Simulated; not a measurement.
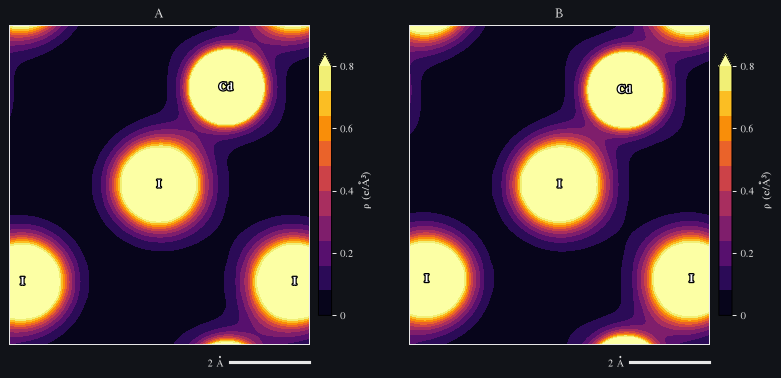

CdI₂. The valence pseudo-density of two cells that differ in size, on the (110) plane of each (indices in the axes of the calculation cell), at one length scale and on one colour scale: A has 36.4 Å³ an atom and B 33.5.

All numbers below come from Kohn-Sham DFT of a periodic cell, LDA, built-in PAW.

**What changes from the larger cell to the smaller?**

From the larger cell to the smaller, Cd–I goes from 3.01 to 2.93 Å, and the density at its midpoint from 0.25 to 0.29 e/Å³; the pressure goes from −2.4 to 0.4 GPa; the Kohn–Sham gap goes from 2.1 eV to 2.3 eV.

Time and hardware: of two timed runs behind this (LDA single point), the shorter took 4.6 s of wall time and the longer 4.7 s, on 2 threads of Intel Xeon at 2.7 GHz. Shared hosts; development build.
